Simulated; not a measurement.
# TiO: what the fields show

```
Ti O
1.0
     0.00000   -5.24984    0.00000
    -3.03100    0.00000    0.00000
     0.00000    0.00000   -3.23770
Ti O
2 2
Direct
  0.83333 0.50000 0.00000
  0.33333 0.00000 0.00000
  0.91428 0.00000 0.63899
  0.41428 0.50000 0.63899
```

Space group Cm; changed on purpose from its base cell (atom 2 (O) moved by (+0.450, -0.450) A along y and z); not relaxed (largest force 1.2 eV/Å); computed pressure about −18 GPa in this cell; computed without spin polarisation.

The calculation used an electronic-structure code, DFT PBEsol, scalar-relativistic, plane waves, PAW.

Core electrons are frozen (PAW), and the valence fields are smoothed inside the atomic spheres.

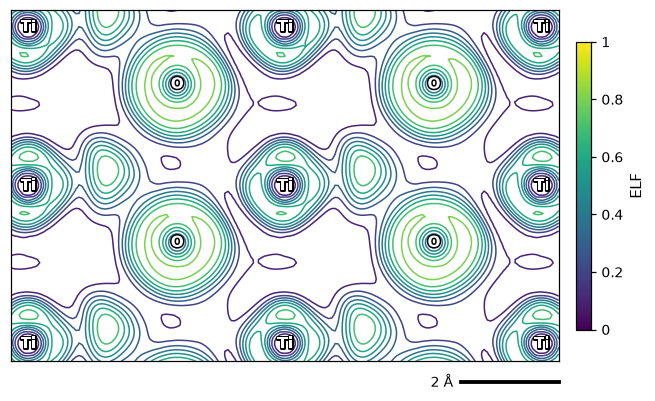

Figure 1. ELF on the (010) plane of the conventional cell.

> Read the bonding off the picture.

- The plane passes through Ti and O nuclei.
- The ELF has a maximum of about 0.80 in the space between the atoms, on no atom or two-centre bond.
- The features right at Ti lie inside the PAW spheres, where the map follows smoothed inner orbitals and isn't to be read closely.

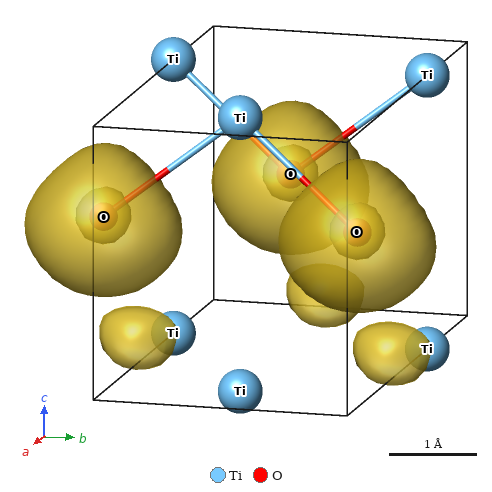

Figure 2. Isosurface of the electron localisation function at 0.65 (yellow), seen slightly off an axis. Only the valence region is drawn (cores and ρ < 0.01 e/Å³ removed). Sticks mark near contacts.

> Describe the localisation domains.

The surface consists of two regions wrapped around O (the valence shell of each) and two pockets between the atoms, centred on no nucleus (multi-centre or interstitial), counted in one cell of 4 atoms. Any copies at cell faces, edges or corners count once. Profiles from the grid: Ti–O (1.96 Å): the ELF peaks at about 0.80 in the valence shell of O, 0.6 Å from its nucleus, and is about 0.20 at the midpoint (no localised pair shows between them).

> Does the calculation make it a metal, or give it a gap?

It has no gap at the Fermi level in this calculation; for some compounds with open d or f shells that is a failure of the functional, or of the magnetic order tried, and not a property.

Cost: the PBEsol single point behind this (2 atoms in its input) took 44 s of wall time on one thread of Arm Neoverse V2, with a peak memory of 0.73 GiB. Command: `dft run input.yaml --threads 1 --pin off --max-ram 2560MiB --backend cpu --events-out ev --progress --plain --runs-dir out`. The host was shared, so the time is rough. The program was a development build.
